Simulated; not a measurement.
System: AlCu$_{3}$.

```
Al Cu
1.0
     2.69334    0.00000   -2.69334
    -2.69334    2.69334    0.00000
     6.08156    6.08156    6.08156
Al Cu
3 9
Direct
  0.00000 0.00000 0.00000
  0.66667 0.33333 0.33333
  0.33333 0.66667 0.66667
  0.33333 0.66667 0.16667
  0.00000 0.00000 0.50000
  0.66667 0.33333 0.83333
  0.00000 0.00000 0.25000
  0.66667 0.33333 0.58333
  0.33333 0.66667 0.91667
  0.66667 0.33333 0.08333
  0.33333 0.66667 0.41667
  0.00000 0.00000 0.75000
```

Space group R-3m; a point of a scan over the structure, not its minimum; a cell that goes back to a database of computed crystals (as listed there, or changed since), not necessarily the ambient phase; computed pressure about 26 GPa in this cell; computed without spin polarisation; PAW files of the earlier set (soft_1).

Theory: DFT PBE, scalar-relativistic, plane waves, PAW.

**What will maps of the electron localisation function show?**

Cu–Cu (2.63 Å): the ELF is about 0.25 at the midpoint (no shared electron pair shows on this line).
Al–Cu (2.63 Å): the ELF is about 0.35 at the midpoint.

**Metal or insulator at this level of theory?**

It is metallic or semimetallic at this level of theory: no gap opens.

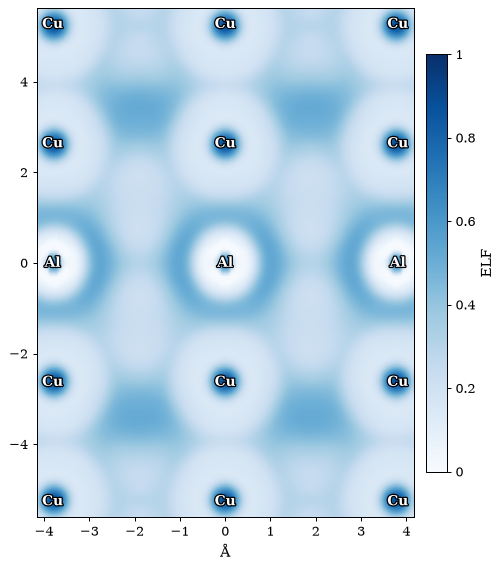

Computed electron localisation function on the (100) plane of the conventional cell. 

The PBE single point behind this (4 atoms in its input) took 12 s (wall time) on 2 threads of Intel Xeon 6975P-C (Granite Rapids), with a peak memory of 0.72 GiB. Command: `dft run input.yaml --threads 2 --pin off --max-ram 4096MiB --backend cpu --events-out ev --progress --plain --runs-dir out`. The host was shared, and the program was a development build.
